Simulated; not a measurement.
**What a change does: single-point calculation on Ge**

System: Ge (8 atoms in the cell).
Method of run 1: DFT r2SCAN, scalar-relativistic, plane waves, PAW, no spin polarisation.

The structure derives from a Materials Project entry. Text and figures count atoms from 1; the logs count them from 0 in places.

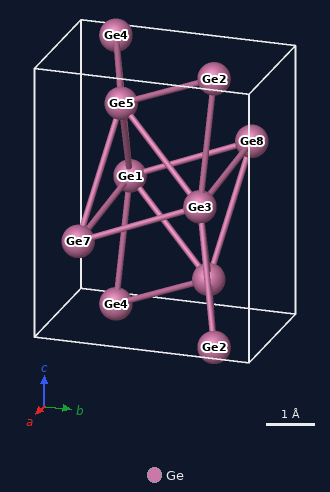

The structure (ball-and-stick view of the cell of the calculation, seen slightly off an axis; atoms are numbered from 1 in the order of the input).

Input, run 1:
```yaml
crystal:
  lattice:
    - [4.33681948, -2.99861268, 0.0]
    - [4.33681948, 2.99861268, 0.0]
    - [0.0, 0.0, 5.75046474]
  atoms:
    - { symbol: Ge, position: [0.29200635, 0.29200635, 0.5] }
    - { symbol: Ge, position: [0.79200635, 0.79200635, 0.0] }
    - { symbol: Ge, position: [0.70799365, 0.70799365, 0.5] }
    - { symbol: Ge, position: [0.20799365, 0.20799365, 0.0] }
    - { symbol: Ge, position: [0.6675954, 0.3324046, 0.84200263] }
    - { symbol: Ge, position: [0.3324046, 0.6675954, 0.15799737] }
    - { symbol: Ge, position: [0.8324046, 0.1675954, 0.34200263] }
    - { symbol: Ge, position: [0.1675954, 0.8324046, 0.65799737] }
basis:
  ecutwfc: 500
kpoints:
  mp_grid: { grid: [4, 4, 4] }
hamiltonian:
  xc: r2scan
scf:
  occupations: { method: gaussian, width: 0.1 }
output:
  forces: true
  stress: true
  eigenvalues: true
```

Command:
```bash
dft run input.yaml --threads 1 --pin off --max-ram 2560MiB --backend cpu --events-out ev --progress --plain --runs-dir out
```

Hardware: 1 thread of Intel Xeon @ 2.70GHz, 189 GiB of memory available, shared host.

Output, shortened to warnings, some set-up lines, iterations and results (run 1):
```
Basis set: ecut = 500 eV, 3785 PW (Γ), exchange–correlation on 160×160×180 points (64 copies of the dense FFT grid, shifted against one another)
Symmetry: 8 space group operations
k-points: 21 of 64
Initial density: superposition of atomic densities (neutral atoms: chi_scale 0, normalization atom), corrected by the library's trained network
[...]
SCF iter   1: F=—  HF=-34418.835875 eV  |F-HF|=—  |Δ(HF+E_count)|=         —  Δρ=7.44e-3  dr2=3.01e-2  dr2_τ=3.82e-3  ethr=1.77e-3  ⟨swp⟩=5.3  Hψ=4949  notcnv=0  defer=5
SCF iter   2: F=—  HF=-34418.910447 eV  |F-HF|=—  |Δ(HF+E_count)|=   7.46e-2  Δρ=2.85e-3  dr2=7.15e-3  dr2_τ=9.05e-5  ethr=2.69e-5  ⟨swp⟩=2.0  Hψ=2982  notcnv=0  defer=105
SCF iter   3: F=—  HF=-34418.914048 eV  |F-HF|=—  |Δ(HF+E_count)|=   3.60e-3  Δρ=1.89e-3  dr2=3.61e-3  dr2_τ=3.17e-5  ethr=6.38e-6  ⟨swp⟩=1.9  Hψ=1392  notcnv=0  defer=105
SCF iter   4: F=—  HF=-34418.916860 eV  |F-HF|=—  |Δ(HF+E_count)|=   2.81e-3  Δρ=3.42e-4  dr2=1.35e-4  dr2_τ=9.59e-7  ethr=3.22e-6  ⟨swp⟩=2.0  Hψ=1665  notcnv=0  defer=105
SCF iter   5: F=—  HF=-34418.916978 eV  |F-HF|=—  |Δ(HF+E_count)|=   1.18e-4  Δρ=8.68e-5  dr2=1.26e-5  dr2_τ=9.16e-8  ethr=1.20e-7  ⟨swp⟩=3.0  Hψ=2499  notcnv=0  defer=105
SCF iter   6: F=—  HF=-34418.916999 eV  |F-HF|=—  |Δ(HF+E_count)|=   2.10e-5  Δρ=3.83e-5  dr2=2.37e-6  dr2_τ=1.89e-8  ethr=1.12e-8  ⟨swp⟩=2.0  Hψ=2505  notcnv=0  defer=105
SCF iter   7: F=—  HF=-34418.917001 eV  |F-HF|=—  |Δ(HF+E_count)|=   1.79e-6  Δρ=1.37e-5  dr2=2.61e-7  dr2_τ=2.94e-9  ethr=2.11e-9  ⟨swp⟩=2.0  Hψ=2505  notcnv=0  defer=105
SCF iter   8: F=-34418.917001 eV  HF=-34418.917001 eV  |F-HF|=2.59e-9  |Δ(HF+E_count)|=   9.38e-8  Δρ=2.43e-6  dr2=1.04e-8  dr2_τ=1.01e-10  ethr=8.93e-11  ⟨swp⟩=8.2  Hψ=5362  …
SCF 1 converged in 8 iterations: F = -34418.917001 eV  dr2 = 1.04e-8
SCF converged after 8 iterations
Free energy (F): -34418.917001 eV
Harris-Foulkes:  -34418.917001 eV  (|F-HF|=2.59e-9)
Internal energy: -34418.886782 eV  (E = F + TS)
E sigma→0 (E₀):  -34418.901891 eV
Entropy (-TS):   -0.030219 eV (-3.777 meV/atom)
Fermi energy:    11.115742 eV
--- Per-component energies (eV) ---
  E_band       = -967.993910
  E_kinetic    = 881.486029
  E_local      = -17101.894920  (includes V_loc(G=0)·N_el)
  E_nonlocal   = 3334.206931
  E_hartree    = 7491.933647
  E_xc         = -552.623295
  E_vxc        = -545.344545  (∫ρ·V_xc dr)
  E_paw        = -16244.927430  (= ΣΔE_a)
  E_vpaw       = -2552.380367  (= ΣTr[D̂ρ^β])
  E_aug_tail   = 0.000123  (compensation charges beyond the density's cutoff)
  E_vtau       = 32.074870  (kinetic-family band-sum trace: ∫τ·v_τ [+ j·A + Jᵃ·Aᵃ] dr)
  E_ewald      = -12218.381741
  E_core_change = -8.686126  (= ΣΔE_core)
  E_smearing   = -0.030219  (= −TS)
  E_closure    = 0.000000  (closes the sum)
  Σ components = -34418.917001   (vs F -34418.917001, Δ=0.00e0)
--- Forces (eV/Å), atoms counted from 1 ---
  atom   1  Ge     0.06578373    -0.00000000    -0.00000000
  atom   2  Ge     0.06578373    -0.00000000     0.00000000
  atom   3  Ge    -0.06578373     0.00000000     0.00000000
  atom   4  Ge    -0.06578373     0.00000000     0.00000000
  atom   5  Ge    -0.00000000    -0.01066911     0.01495576
  atom   6  Ge     0.00000000     0.01066911    -0.01495576
  atom   7  Ge     0.00000000     0.01066911     0.01495576
  atom   8  Ge    -0.00000000    -0.01066911    -0.01495576
  max |Σ_I F_I| component: 1.56e-17 eV/Å
--- Stress (GPa, compression-positive) ---
        3.857617       0.000000       0.000000
        0.000000      -0.402034       0.000000
        0.000000       0.000000       0.623987
  P = ⅓ Tr σ = 1.3599 GPa (13.599 kbar)
```

The input of run 2 differs as follows (lines with − go, lines with + come):
```diff
-    - [4.33681948, -2.99861268, 0.0]
-    - [4.33681948, 2.99861268, 0.0]
-    - [0.0, 0.0, 5.75046474]
+    - [4.4357857005, -2.9365413975, 0.0]
+    - [4.4357857005, 2.9365413975, 0.0]
+    - [0.0, 0.0, 5.4418372974]
-    - { symbol: Ge, position: [0.29200635, 0.29200635, 0.5] }
-    - { symbol: Ge, position: [0.79200635, 0.79200635, 0.0] }
-    - { symbol: Ge, position: [0.70799365, 0.70799365, 0.5] }
-    - { symbol: Ge, position: [0.20799365, 0.20799365, 0.0] }
-    - { symbol: Ge, position: [0.6675954, 0.3324046, 0.84200263] }
-    - { symbol: Ge, position: [0.3324046, 0.6675954, 0.15799737] }
-    - { symbol: Ge, position: [0.8324046, 0.1675954, 0.34200263] }
-    - { symbol: Ge, position: [0.1675954, 0.8324046, 0.65799737] }
+    - { symbol: Ge, position: [0.2952218819, 0.2952218819, 0.5] }
+    - { symbol: Ge, position: [0.7952218819, 0.7952218819, 0.0] }
+    - { symbol: Ge, position: [0.7047781181, 0.7047781181, 0.5] }
+    - { symbol: Ge, position: [0.2047781181, 0.2047781181, 0.0] }
+    - { symbol: Ge, position: [0.6953375335, 0.3046624665, 0.8196370215] }
+    - { symbol: Ge, position: [0.3046624665, 0.6953375335, 0.1803629785] }
+    - { symbol: Ge, position: [0.8046624665, 0.1953375335, 0.3196370215] }
+    - { symbol: Ge, position: [0.1953375335, 0.8046624665, 0.6803629785] }
-  mp_grid: { grid: [4, 4, 4] }
+  mp_grid: { grid: [8, 8, 6] }
```

How does run 2 compare with run 1?

With the same functional and potentials, run 2 lies 37.2 meV per atom higher (other lines of the input change too). The pressure goes from 1.36 to 5.92 GPa. The largest force goes from 0.066 to 0.584 eV/Å. The volume per atom goes from 18.70 to 17.72 Å³. The number of SCF iterations is the same. The irreducible k-points go from 21 to 84. The plane waves at Γ go from 3785 to 3605. On the same kind of shared host run 2 took about 2.6 times as long.

Output, shortened to warnings, some set-up lines, iterations and results (run 2):
```
Basis set: ecut = 500 eV, 3605 PW (Γ), exchange–correlation on 160×160×160 points (64 copies of the dense FFT grid, shifted against one another)
Symmetry: 8 space group operations
k-points: 84 of 384
Initial density: superposition of atomic densities (neutral atoms: chi_scale 0, normalization atom), corrected by the library's trained network
[...]
SCF iter   1: F=—  HF=-34418.521003 eV  |F-HF|=—  |Δ(HF+E_count)|=         —  Δρ=7.50e-3  dr2=2.65e-2  dr2_τ=6.08e-3  ethr=1.77e-3  ⟨swp⟩=5.2  Hψ=19586  notcnv=0  defer=18
SCF iter   2: F=—  HF=-34418.611871 eV  |F-HF|=—  |Δ(HF+E_count)|=   9.09e-2  Δρ=2.70e-3  dr2=5.14e-3  dr2_τ=9.44e-5  ethr=2.37e-5  ⟨swp⟩=2.0  Hψ=11907  notcnv=0  defer=441
SCF iter   3: F=—  HF=-34418.615707 eV  |F-HF|=—  |Δ(HF+E_count)|=   3.84e-3  Δρ=1.84e-3  dr2=2.77e-3  dr2_τ=3.01e-5  ethr=4.59e-6  ⟨swp⟩=2.0  Hψ=6129  notcnv=0  defer=441
SCF iter   4: F=—  HF=-34418.618776 eV  |F-HF|=—  |Δ(HF+E_count)|=   3.07e-3  Δρ=4.00e-4  dr2=2.35e-4  dr2_τ=1.67e-6  ethr=2.47e-6  ⟨swp⟩=2.0  Hψ=6631  notcnv=0  defer=441
SCF iter   5: F=—  HF=-34418.619066 eV  |F-HF|=—  |Δ(HF+E_count)|=   2.90e-4  Δρ=8.55e-5  dr2=1.19e-5  dr2_τ=7.01e-8  ethr=2.10e-7  ⟨swp⟩=2.0  Hψ=6636  notcnv=0  defer=441
SCF iter   6: F=—  HF=-34418.619081 eV  |F-HF|=—  |Δ(HF+E_count)|=   1.43e-5  Δρ=2.76e-5  dr2=1.05e-6  dr2_τ=1.06e-8  ethr=1.07e-8  ⟨swp⟩=2.0  Hψ=10003  notcnv=0  defer=441
SCF iter   7: F=—  HF=-34418.619080 eV  |F-HF|=—  |Δ(HF+E_count)|=   3.30e-7  Δρ=1.10e-5  dr2=1.49e-7  dr2_τ=8.87e-10  ethr=9.34e-10  ⟨swp⟩=2.0  Hψ=9989  notcnv=0  defer=441
SCF iter   8: F=-34418.619080 eV  HF=-34418.619080 eV  |F-HF|=8.07e-9  |Δ(HF+E_count)|=   1.07e-7  Δρ=2.13e-6  dr2=5.61e-9  dr2_τ=7.77e-11  ethr=8.93e-11  ⟨swp⟩=8.3  Hψ=22015 …
SCF 1 converged in 8 iterations: F = -34418.619080 eV  dr2 = 5.61e-9
SCF converged after 8 iterations
Free energy (F): -34418.619080 eV
Harris-Foulkes:  -34418.619080 eV  (|F-HF|=8.07e-9)
Internal energy: -34418.605292 eV  (E = F + TS)
E sigma→0 (E₀):  -34418.612186 eV
Entropy (-TS):   -0.013788 eV (-1.723 meV/atom)
Fermi energy:    11.980253 eV
--- Per-component energies (eV) ---
  E_band       = -882.679152
  E_kinetic    = 887.770369
  E_local      = -16767.028454  (includes V_loc(G=0)·N_el)
  E_nonlocal   = 3336.490376
  E_hartree    = 7366.150799
  E_xc         = -555.800654
  E_vxc        = -549.970644  (∫ρ·V_xc dr)
  E_paw        = -16246.159211  (= ΣΔE_a)
  E_vpaw       = -2554.535483  (= ΣTr[D̂ρ^β])
  E_aug_tail   = 0.000119  (compensation charges beyond the density's cutoff)
  E_vtau       = 32.296180  (kinetic-family band-sum trace: ∫τ·v_τ [+ j·A + Jᵃ·Aᵃ] dr)
  E_ewald      = -12431.342510
  E_core_change = -8.686126  (= ΣΔE_core)
  E_smearing   = -0.013788  (= −TS)
  E_closure    = -0.000000  (closes the sum)
  Σ components = -34418.619080   (vs F -34418.619080, Δ=0.00e0)
--- Forces (eV/Å), atoms counted from 1 ---
  atom   1  Ge    -0.34498646     0.00000000    -0.00000000
  atom   2  Ge    -0.34498646     0.00000000     0.00000000
  atom   3  Ge     0.34498646     0.00000000    -0.00000000
  atom   4  Ge     0.34498646     0.00000000     0.00000000
  atom   5  Ge     0.00000000     0.38477618     0.43909752
  atom   6  Ge     0.00000000    -0.38477618    -0.43909752
  atom   7  Ge     0.00000000    -0.38477618     0.43909752
  atom   8  Ge     0.00000000     0.38477618    -0.43909752
  max |Σ_I F_I| component: 1.11e-16 eV/Å
--- Stress (GPa, compression-positive) ---
        6.584365       0.000000       0.000000
        0.000000       3.875566       0.000000
        0.000000       0.000000       7.314889
  P = ⅓ Tr σ = 5.9249 GPa (59.249 kbar)
```

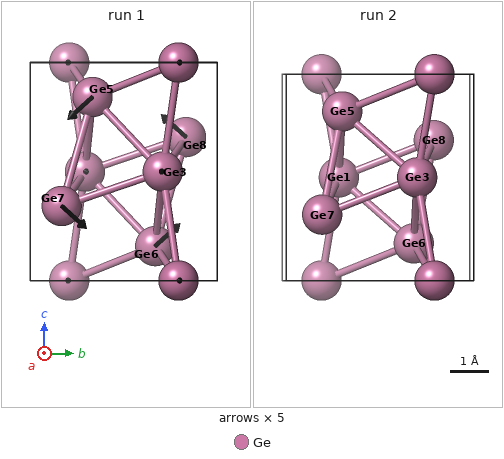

The two input geometries at one scale (ball-and-stick view of the cell of the calculation, along the a axis). The black arrows on the first give the shifts of the atoms relative to the cell, with their mean removed, magnified 5 times. The largest moves relative to the cell, 0.20 Å, are those of Ge atoms. (The mean shift of all atoms is removed.) Cell: a = b 5.273 → 5.320 Å (+0.9 %), c 5.750 → 5.442 Å (−5.4 %), γ 69.3° → 67.0°. Volume −5.2 %. Among the contacts that change: Ge–Ge 2.710 → 3.020 Å, Ge–Ge 3.040 → 2.796 Å, Ge–Ge 2.872 → 3.023 Å, Ge–Ge 2.966 → 2.837 Å.

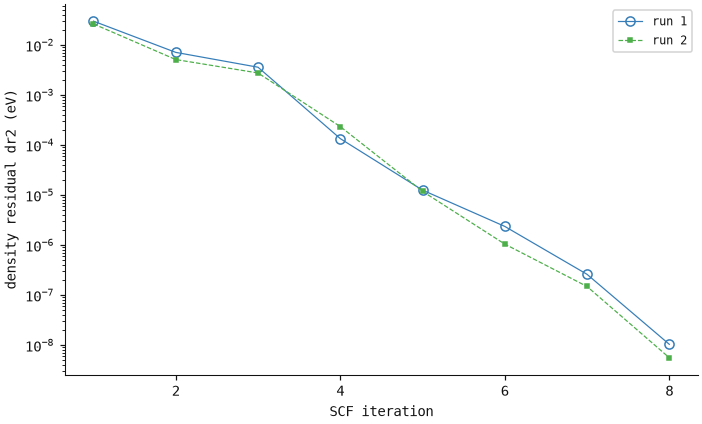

Convergence of the two runs: density residual dr2 against the SCF iteration. Run 1 takes 8 iterations in all, and run 2 takes 8.

The two runs side by side:

| quantity | run 1 | run 2 |
| --- | --- | --- |
| outcome | converged | converged |
| free energy per atom (eV) | −4302.3646 | −4302.3274 |
| energy per atom, smearing taken to zero (eV) | −4302.3627 | −4302.3265 |
| gap on the mesh (eV) | 0.00 | 0.00 |
| pressure (GPa) | 1.36 | 5.92 |
| volume per atom (Å³) | 18.70 | 17.72 |
| largest force (eV/Å) | 0.066 | 0.584 |
| SCF iterations | 8 | 8 |
| irreducible k-points | 21 | 84 |
| plane waves at Γ | 3785 | 3605 |
| wall time (shared host) | 32 s | 84 s |

For run 2: The cell is under a pressure of 5.9 GPa at this level, so it is not at its volume of zero pressure.
